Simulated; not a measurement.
This input was run:

```yaml
crystal:
  lattice:
    - [2.9217699809, 0.0, 0.0]
    - [-1.4608849905, 2.5303270275, 0.0]
    - [0.0, 0.0, 5.916515]
  atoms:
    - { symbol: Ta, position: [0.0, 0.0, 0.5] }
    - { symbol: Ta, position: [0.0, 0.0, 0.0] }
    - { symbol: "N", position: [0.3333333333, 0.6666666667, 0.25] }
    - { symbol: "N", position: [0.6666666667, 0.3333333333, 0.75] }
hamiltonian:
  xc: revpbe
  pseudopotentials: { kind: paw }
kpoints:
  mp_grid: { grid: [10, 10, 5] }
  band_path:
    path:
      - [[0.0, 0.0, 0.0], [0.5, 0.0, 0.0], [0.3333333333, 0.3333333333, 0.0], [0.0, 0.0, 0.0], [0.0, 0.0, 0.5], [0.5, 0.0, 0.5], [0.3333333333, 0.3333333333, 0.5], [0.0, 0.0, 0.5]]
      - [[0.5, 0.0, 0.5], [0.5, 0.0, 0.0]]
      - [[0.3333333333, 0.3333333333, 0.0], [0.3333333333, 0.3333333333, 0.5]]
    npoints: 14
scf:
  occupations: { method: fermi_dirac, width: 0.05 }
  n_extra_bands: 10
output:
  forces: true
  stress: true
  eigenvalues: true
  fatbands: true
```

System: NiAs-type TaN, space group P6_3/mmc, 4 atoms in the cell.

Level of theory: revPBE, built-in PAW, no spin polarisation, no spin-orbit coupling, 10×10×5 k mesh, 420 eV cutoff, Fermi-Dirac smearing of 0.05 eV.

Predict the main features of the band structure. The path is Γ–M–K–Γ–A–L–H–A|L–M|K–H.

A metal: 4 bands cross the Fermi level along this path. Bands cross the Fermi level on Γ–M, M–K, K–Γ, Γ–A, H–A and K–H, and not on A–L, L–H and L–M. At H the nearest levels lie 0.43 eV below and 2.68 eV above the Fermi level.

Spin-orbit coupling is left out, which matters for Ta. The PAW data sets were made with another functional. The k mesh is thin for a metal, so its Fermi level is uncertain. The usual form of TaN is the ε phase (P-62m).

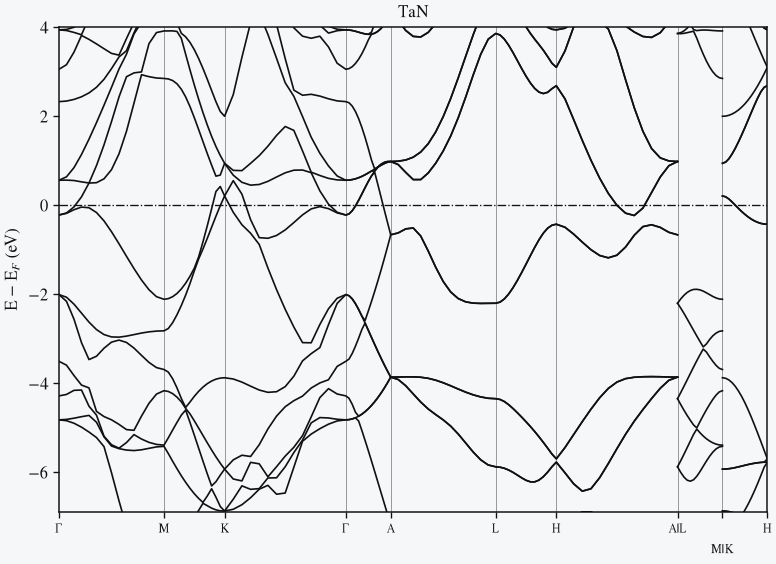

Band structure. Energies are counted from the Fermi level.

Cost: a run of the revPBE band structure behind this (4 atoms in its input) took 5.6 s on one thread of Intel Xeon at 2.3 GHz, with a peak memory of 0.36 GiB. Command: `dft run input.yaml --threads 1 --pin off --max-ram 3584MiB --backend cpu --events-out ev --progress --plain --runs-dir out`. The host was shared, and the program was a development build.
